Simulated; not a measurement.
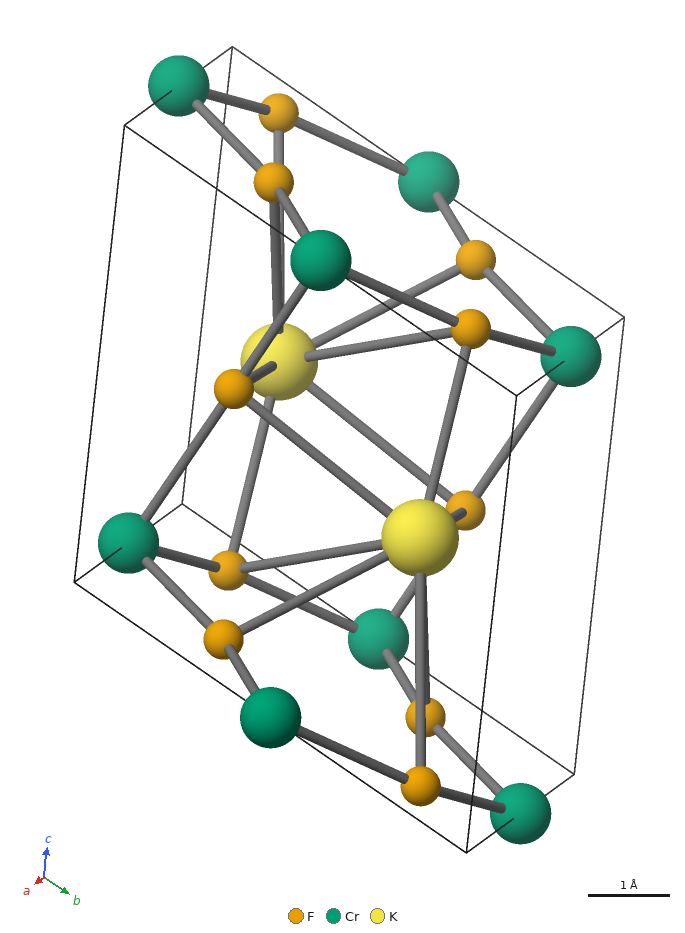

The image is a ball-and-stick drawing of a crystal, viewed slightly off an axis. The cell (the run's own, in a reduced setting) is outlined; an atom on or near a face, edge or corner is repeated at each equivalent position.

```xyz
10
Lattice="5.9365 -0.0137 0.0000 -0.3959 5.9399 0.0012 -2.7703 -2.9622 4.4284" Properties=species:S:1:pos:R:3 pbc="T T T"
F    -1.4982   -1.8920    4.4267
F     4.2668    4.8633    0.0080
F    -0.1966    2.9688    2.0147
F     2.9652    0.0025    2.4202
F     1.4954    4.1703    0.0050
F     4.0435    1.7632    0.0016
Cr    2.9674   -0.0032    0.0026
K    -0.0008    0.0051    2.2316
K     2.7694    2.9661    2.2032
Cr   -0.1988    2.9736    0.0033
```

Run with an electronic-structure code, DFT, PAW plane waves, PBE+U and these settings: E_cut = 420 eV, k-points about 0.31 Å⁻¹ apart, Fermi-Dirac smearing of 0.1 eV, U_eff = 5.23 eV on Cr d, collinear spins.

Question: Describe the magnetic solution.

Answer: In the lowest state found: ferromagnetic (within this cell). Site moments: 2 Cr +3.1 μB. The net spin moment of the whole cell is 8.0 μB, including what lies between the atoms and on sites without an arrow.

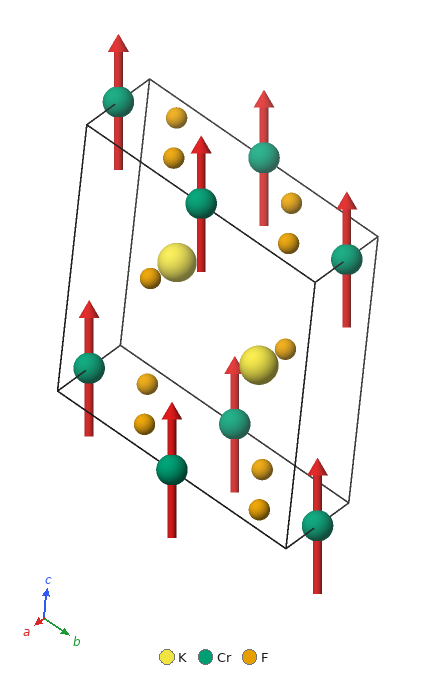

Arrows are the site magnetic moments above 0.25 μB (those induced on non-metal atoms are left out); longer means larger, and red and blue are up and down (without spin-orbit coupling the axis itself is arbitrary).

The initial geometry was a structure as deposited in the Crystallography Open Database, scaled to 101.3 % of the listed volume. What is shown is the relaxed result from DFT, PAW plane waves, PBE+U.

Cost: the run behind this (10 atoms in its input) took 13 min of wall time on 2 threads of Arm Neoverse V2, with a peak memory of 1.1 GiB. Launch command: `dft run input.yaml --threads 2 --pin off --max-ram 4096MiB --backend cpu --events-out ev --progress --plain --runs-dir out`. The host was shared with other jobs. The program was a development build.
